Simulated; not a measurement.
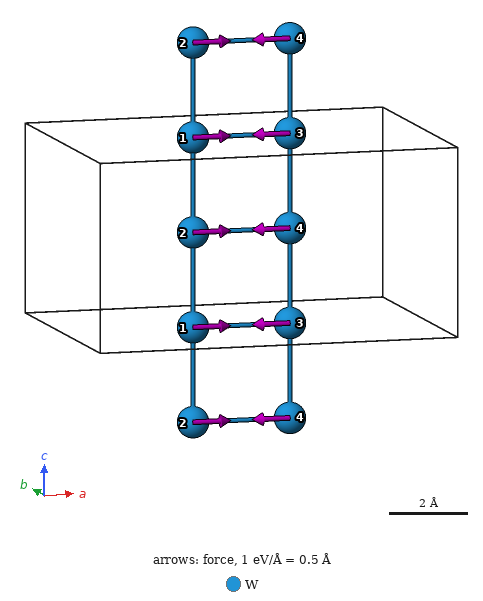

Starting geometry of a wire of composition W with the computed forces as purple arrows. Style: ball-and-stick. Shown: the cell of the calculation, with the vacuum cut short, slightly off an axis.

Case: ladder chain of atoms.

Method: DFT PBE, scalar-relativistic, plane waves, PAW.

Input file:
```yaml
crystal:
  lattice:
    - [11.6, 0.0, 0.0]
    - [0.0, 9.3, 0.0]
    - [0.0, 0.0, 4.9626717081]
  atoms:
    - { symbol: W, position: [0.3876981618, 0.5, 0.0], spin: 1.5 }
    - { symbol: W, position: [0.3876981618, 0.5, 0.5], spin: 1.5 }
    - { symbol: W, position: [0.6123018382, 0.5, 0.0], spin: 1.5 }
    - { symbol: W, position: [0.6123018382, 0.5, 0.5], spin: 1.5 }
basis:
  ecutwfc: 420
kpoints:
  mp_grid: { grid: [1, 1, 13] }
hamiltonian:
  xc: pbe
scf:
  occupations: { method: gaussian, width: 0.05 }
output:
  forces: true
  stress: true
  eigenvalues: true
  populations: true
  write_density: true
  write_potential: true
  elf: true
  volumetric_format: npy
magnetization:
  spin_polarized: true
relax:
  adjacent_minimum: "off"
  f_tol: 0.01
  max_steps: 45
  cell: { fix: [a, b, alpha, beta, gamma], stress_tol: 0.03 }
```

Launched with:
```bash
dft run input.yaml --threads 2 --pin off --max-ram 5120MiB --backend cpu --events-out ev --progress --plain --runs-dir out
```

What follows when this structure is relaxed?

Answer. It isn't relaxed: the largest force vector, on W atoms, is 2.07 eV/Å. The atoms end up moving mostly along the starting forces (cosine between the two patterns 1.00). The largest moves relative to the structure's centre, 0.15 Å, are those of W1, W2, W3 and W4. Along the periodic axis the drawn cell goes c 4.963 → 5.069 Å (+2.2 %). Some distances before and after: W1–W3 2.605 → 2.306 Å, W1–W2 2.481 → 2.535 Å. The energy falls by 0.586 eV per cell of the calculation in 7 accepted moves (9 points after the start). Largest force component: 2.1 eV/Å at the start, 0.0034 eV/Å at the end. The line search rejected the trial step at point 6 of the run, counted from 0. The SCF was repeated once at an unchanged geometry on a basis and grid sized afresh for the cell, which shifted the energy by 0.6 meV per cell of the calculation at most. The program noted that the starting moments weren't kept. The run took 7.3 min on 2 threads of Intel(R) Xeon(R) Processor @ 2.50GHz (Skylake/Cascade Lake), with other jobs on the host, peak memory 0.9 GiB.

Limits of the set-up: the k-point mesh may be coarse for a cell with partly filled bands.
